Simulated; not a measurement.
Consider Ti3Ni.

Input

```
crystal:
  lattice:
    - [3.935175, 0.0, 0.0]
    - [0.0, 3.935175, 0.0]
    - [0.0, 0.0, 3.935175]
  atoms:
    - { symbol: Ni, position: [0.0, 0.0, 0.0], spin: 0.25 }
    - { symbol: Ti, position: [0.5, 0.5, 0.0], spin: 0.25 }
    - { symbol: Ti, position: [0.5, 0.0, 0.5], spin: 0.25 }
    - { symbol: Ti, position: [0.0, 0.5, 0.5], spin: 0.25 }
hamiltonian:
  xc: pbesol
  pseudopotentials: { kind: paw }
magnetization:
  spin_polarized: true
  initial_magnetization: 1.0
  spin_locking: { lock_magnetization: hard }
kpoints:
  mp_grid: { grid: [6, 6, 6] }
scf:
  occupations: { method: fermi_dirac, width: 0.05 }
  lower_state_search: "off"
output:
  forces: true
  stress: true
  eigenvalues: true
  write_density: true
  write_potential: true
  elf: true
  volumetric_format: npy
```

Command:

```sh
dft run input.yaml --threads 2 --pin off --max-ram 5632MiB --backend cpu --events-out ev --progress --plain --runs-dir out
```

Below, planes, directions and counts refer to the conventional cell (a = 3.94 Å, b = 3.94 Å, c = 3.94 Å, α = 90.00°, β = 90.00°, γ = 90.00°).

Space group Pm-3m; a cell that goes back to a database of computed crystals (as listed there, or changed since), not necessarily the ambient phase; computed pressure about −5 GPa in this cell; spin-polarised.

These are results of Kohn-Sham DFT of a periodic cell, PBEsol, built-in PAW, not measurements.

> What will maps of the valence pseudo-density and electron localisation function show?

Ti–Ni (2.78 Å): ρ at the midpoint is about 0.24 e/Å³; the ELF is about 0.30 at the midpoint.

> Does the calculation make it a metal, or give it a gap?

It is gapless in this calculation (a metal or semimetal).

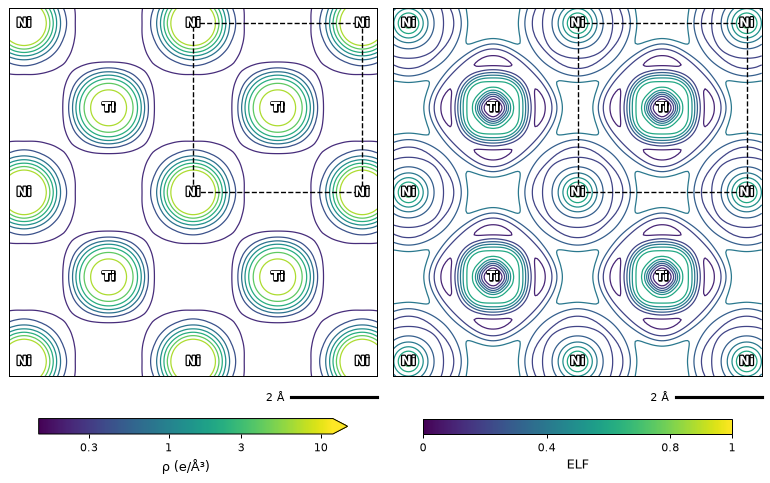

Computed valence pseudo-density and electron localisation function on the (100) plane of the conventional cell, in this order. 

Timing: the PBEsol single point behind this (4 atoms in its input) took 2.5 s of wall time on 2 threads of Intel Xeon 6975P-C (Granite Rapids), with a peak memory of 0.43 GiB. The host was shared, so the time is rough. The program was a development build.
